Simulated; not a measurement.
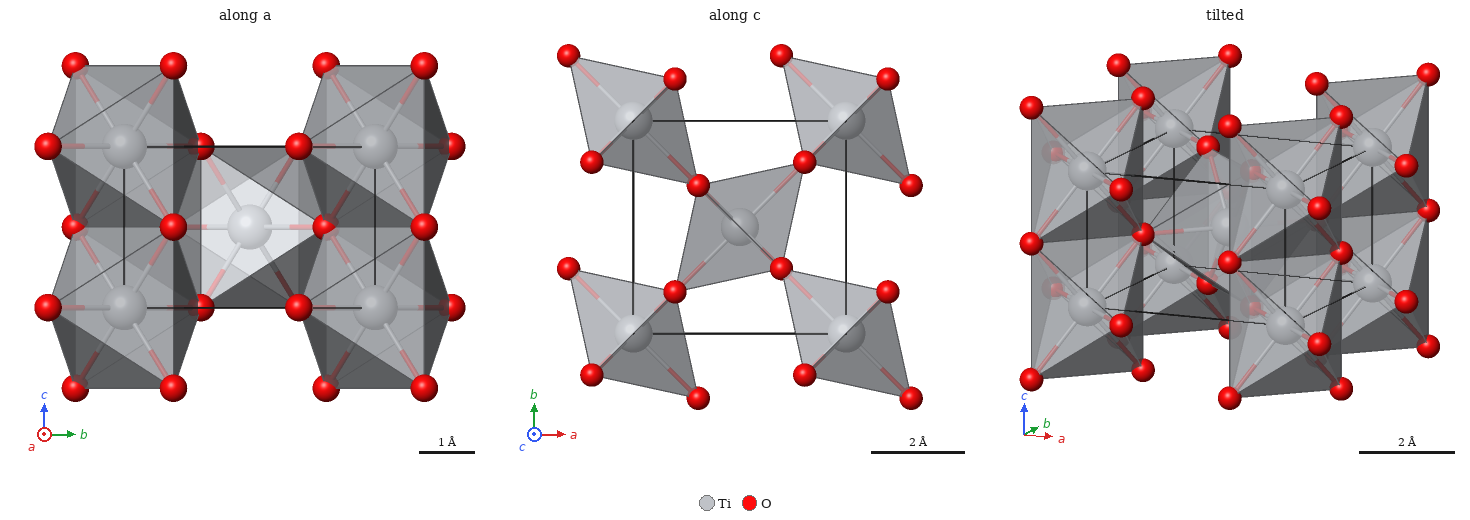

We look at a polyhedral model of the crystal along the a axis, along the c axis and slightly off an axis. The lines enclose the conventional unit cell; boundary atoms appear with their images. Some atoms of the next cells are drawn as well. Cell: a = 4.597 Å, b = 4.597 Å, c = 2.954 Å, α = 90.00°, β = 90.00°, γ = 90.00°.

Describe the crystal.

The material is TiO₂. The symmetry is that of P4_2/mnm (No. 136), on a primitive tetragonal lattice. The structure is of the kind named rutile. The cell has 6 atoms, namely 2 Ti, 4 O. The polyhedra are TiO6 octahedra; they share corners and edges. Ti is linked to six O in a distorted octahedral arrangement at about 1.9 Å. O is coordinated by three Ti at about 1.9 Å. Some metal-metal contacts may not be counted. The bonds build a three-dimensional framework.

It goes back to a structure listed in the Materials Project. The picture shows the end point of a geometry optimisation with DFT r2SCAN, scalar-relativistic, plane waves, PAW.

Time and hardware: the r2SCAN cell relaxation behind this (12 atoms in its input) took 3.2 min on 2 threads of Arm Neoverse V1, with a peak memory of 1 GiB. The host was shared, and the program was a development build.
